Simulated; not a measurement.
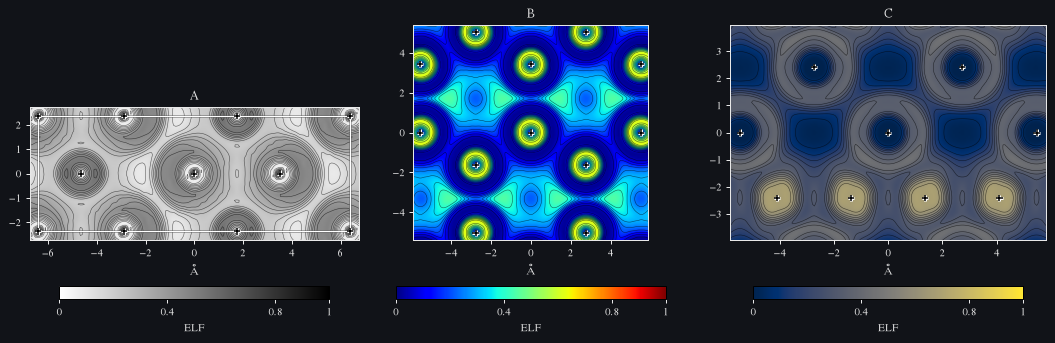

The ELF of 3 systems, each on a plane through atoms (crosses mark nuclei in the plane).

These are results of DFT PBEsol, scalar-relativistic, plane waves, PAW, not measurements.

System 1: SbPt, the (110) plane of the conventional cell. Space group P6₃/mmc.

System 2: Bi₂Pd, the (110) plane of the conventional cell. Space group I4/mmm.

```cif
data_structure
_symmetry_space_group_name_H-M 'P 1'
_symmetry_Int_Tables_number 1
_cell_length_a 3.3599
_cell_length_b 3.3599
_cell_length_c 12.7999
_cell_angle_alpha 90.000
_cell_angle_beta 90.000
_cell_angle_gamma 90.000
_cell_volume 144.50
loop_
_atom_site_label
_atom_site_type_symbol
_atom_site_fract_x
_atom_site_fract_y
_atom_site_fract_z
_atom_site_occupancy
Bi1 Bi 0.00000 0.00000 0.36303 1
Bi2 Bi 0.50000 0.50000 0.86303 1
Bi3 Bi 0.50000 0.50000 0.13697 1
Bi4 Bi 0.00000 0.00000 0.63697 1
Pd1 Pd 0.00000 0.00000 0.00000 1
Pd2 Pd 0.50000 0.50000 0.50000 1
```

System 3: Na₂Au, the (110) plane of the conventional cell. Space group I4/mcm; changed on purpose from its base cell (biaxial strain in the a-b plane, c and atoms relaxed: -2.0 %).

```
CELL_PARAMETERS angstrom
7.13561 0.00000 0.00000
0.00000 7.13561 0.00000
0.00000 0.00000 5.54801
ATOMIC_POSITIONS crystal
Na 0.16982 0.66982 0.00000
Na 0.83018 0.66982 0.50000
Na 0.83018 0.33018 0.00000
Na 0.16982 0.33018 0.50000
Na 0.66982 0.16982 0.50000
Na 0.33018 0.16982 0.00000
Na 0.33018 0.83018 0.50000
Na 0.66982 0.83018 0.00000
Au 0.00000 0.00000 0.25000
Au 0.00000 0.00000 0.75000
Au 0.50000 0.50000 0.75000
Au 0.50000 0.50000 0.25000
```

**Which map belongs to which system?**

Panel A is system 2, Bi₂Pd: the plane holds Bi and Pd. Bi–Pd (2.95 Å): the ELF is about 0.30 at the midpoint: no localised pair shows between them. Panel B is system 3, Na₂Au: the plane holds Na. Na–Na (3.21 Å): the ELF is about 0.10 at the midpoint; no shared electron pair shows on this line. Panel C is system 1, SbPt: the plane holds Sb and Pt. Pt–Pt (2.73 Å): the ELF is about 0.30 at the midpoint: no shared electron pair shows on this line.

Timing: 3 timed runs behind this (PBEsol cell relaxation; inputs of 3 to 12 atoms) needed 2.6 to 7.4 min of wall time each, on one thread of Arm Neoverse N1 or Intel Xeon Platinum 8488C (Sapphire Rapids). Launch command of the longest: `dft run input.yaml --threads 1 --pin off --max-ram 2560MiB --backend cpu --events-out ev --progress --plain --runs-dir out`. The hosts were shared with other jobs. The program was a development build.
